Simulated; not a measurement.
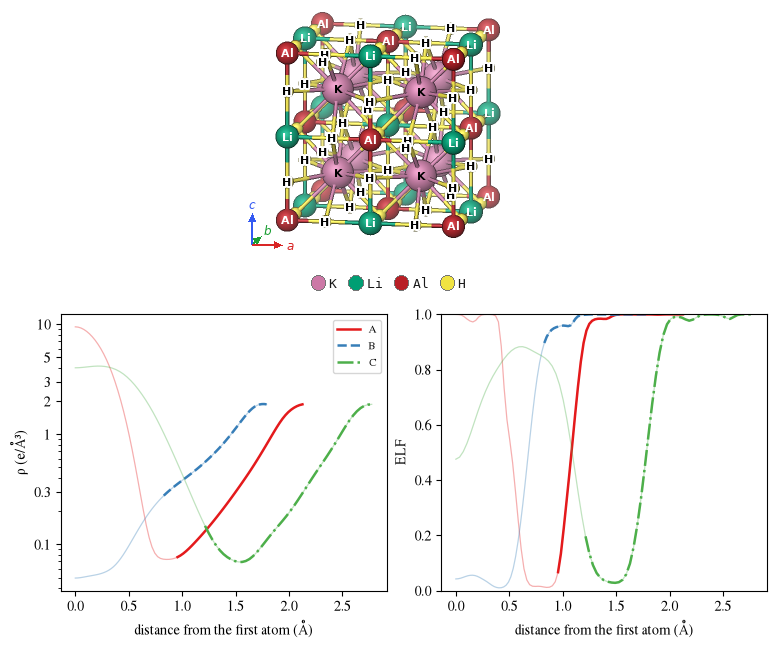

Figure. K$_{2}$LiAlH$_{6}$. Valence charge density (pseudo) and electron localisation function along straight lines between neighbouring atoms. Thin, pale parts lie inside the atomic spheres. The structure is drawn too.

Space group Fm-3m; a structure from a database of computed crystals, not necessarily the ambient phase.

Method: DFT r2SCAN, scalar-relativistic, plane waves, PAW.

Core electrons are frozen (PAW), and the valence fields are smoothed inside the atomic spheres.

**Which curve belongs to which contact (Al–H, K–H and Li–H)? The first atom named is at distance zero.**

Curve A: Li–H (2.13 Å): ρ is about 0.09 e/Å³ halfway; the ELF climbs to about 1 towards the hydrogen: an ionic contact to a hydride ion. Curve B: Al–H (1.79 Å): the density is about 0.32 e/Å³ at the midpoint; the ELF climbs to about 1 towards the hydrogen. Curve C: K–H (2.77 Å): the density is about 0.08 e/Å³ at the midpoint; the ELF climbs to about 1 towards the hydrogen (an ionic contact to a hydride ion).

Run time: the r2SCAN single point behind this (10 atoms in its input) took 42 s of wall time on 2 threads of Arm Neoverse V2, with a peak memory of 0.79 GiB. The host was shared with other jobs. The program was a development build.
